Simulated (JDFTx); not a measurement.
## A series of single points on Os

System: Os (P6₃/mmc, 2 atoms in the cell).
Method: Kohn-Sham DFT of a periodic cell, PBEsol, PseudoDojo-SR-PBEsol-0.4.1-standard, no spin polarisation (JDFTx 1.7.0 (patched build)).

The 7 runs differ only in the geometry, by an even scaling of the cell at fixed fractional positions. The structure derives from an entry of the Crystallography Open Database.

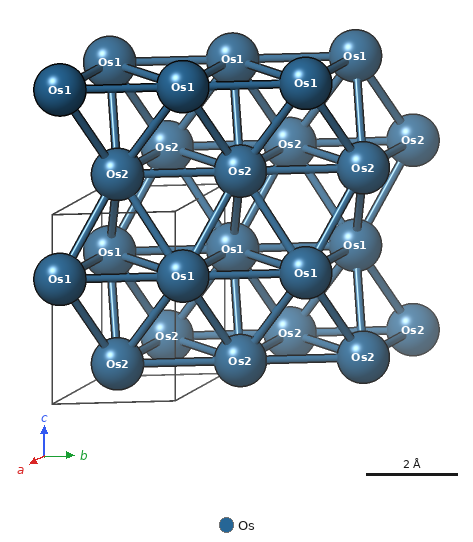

Figure 1. The structure of run 4 (ball-and-stick view of the cell of the calculation, repeated 2 × 3 × 2, seen slightly off an axis; atoms are numbered from 1 in the order of the input). An atom can appear more than once, as a periodic image.

**Input of run 4**
```
lattice \
    5.1667001973    -2.5833500987     0.0000000000 \
    0.0000000000     4.4744936247     0.0000000000 \
    0.0000000000     0.0000000000     8.1630499405
coords-type Lattice
ion Os     0.6666666667     0.3333333333     0.7500000000 1
ion Os     0.3333333333     0.6666666667     0.2500000000 1

ion-species pseudo/Os.upf
elec-cutoff 37 296
elec-ex-corr gga-PBEsol
kpoint-folding 11 11 6
elec-smearing Fermi 0.0018374661
elec-n-bands 23
electronic-SCF nIterations 100 energyDiffThreshold 1e-09
electronic-minimize nIterations 30 energyDiffThreshold 1e-7
forces-output-coords Cartesian

dump-name run.$VAR
dump End Ecomponents EigStats BandEigs Kpoints Forces Stress
```

Command:
```bash
jdftx -c 1 -i Os.in -o Os.out
```

Run 2 differs from it as follows:
```diff
-    5.1667001973    -2.5833500987     0.0000000000 \
-    0.0000000000     4.4744936247     0.0000000000 \
-    0.0000000000     0.0000000000     8.1630499405
+    5.0968713645    -2.5484356823     0.0000000000 \
+    0.0000000000     4.4140200815     0.0000000000 \
+    0.0000000000     0.0000000000     8.0527249307
```

**Results, with one run withheld**

| run | volume per atom (Å³) | free energy per atom, from the lowest run given (meV) | pressure (GPa) |
| --- | --- | --- | --- |
| 1 | 13.143 | 57.61 | 26.82 |
| 2 | 13.423 | ? | ? |
| 3 | 13.703 | 2.15 | 5.73 |
| 4 | 13.982 | 0.00 | −3.13 |
| 5 | 14.262 | 12.44 | −11.01 |
| 6 | 14.542 | 37.86 | −18.02 |
| 7 | 14.821 | 74.83 | −24.25 |

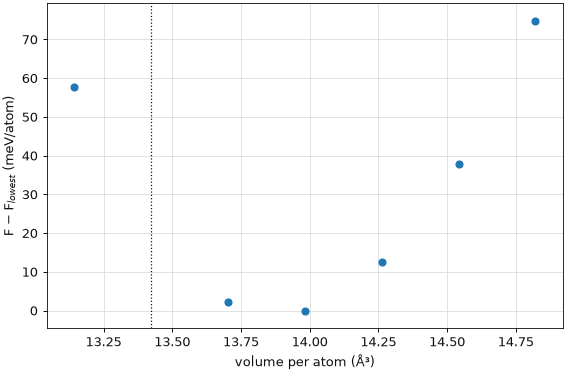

Figure 2. Free energy per atom of the runs given; the dotted line marks run 2.

Estimate the energy of run 2 from the others.

A cubic polynomial in V^(−2/3) (the Birch–Murnaghan form), fitted to the 6 runs given, misses them by at most 0.02 meV per atom. With x = V^(−2/3) − 0.17169 Å⁻², it reads F = 1.9495 − 4047.6 x + 1.3919e+06 x² + 2.7676e+06 x³ (meV per atom). At run 2 it gives 20.69 meV per atom, and the run itself gives 20.69. The slope of the fit gives a pressure −dF/dV of 15.66 GPa there, and the run prints 15.67 GPa. The fit has its minimum at 13.881 Å³ per atom, where V d²F/dV² gives 432 GPa. Cell shape and fractional positions are held, so this is the stiffness under even scaling; the relaxed bulk modulus wasn't computed.

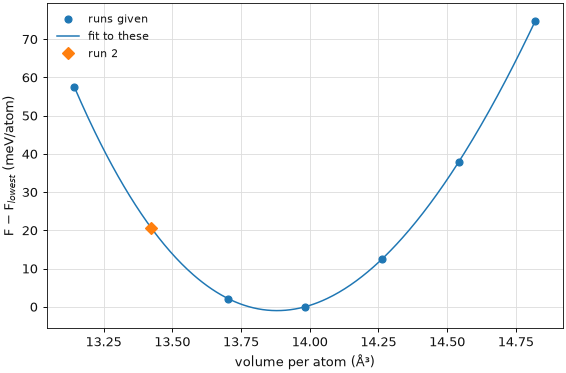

Figure 3. The fit and the withheld run.

**Some lines of the output (run 2)**
```
[...]
unit cell volume = 181.168
     Etot =     -185.4503118854199784
        F =     -185.4507646089054731
	HOMO-LUMO gap: +0.002693
	Optical gap  : +0.012042 at state 26 ( [ +0.090909 +0.090909 +0.333333 ] spin 0 )
```

Notes: Spin–orbit coupling is left out, which matters for Os.

Time and hardware: 7 timed runs behind this (PBEsol equation of state; inputs of 2 atoms) took 73 to 84 s of wall time each (median 78 s), on one thread of Arm Neoverse V2. The hosts were shared with other jobs, which can slow a run.
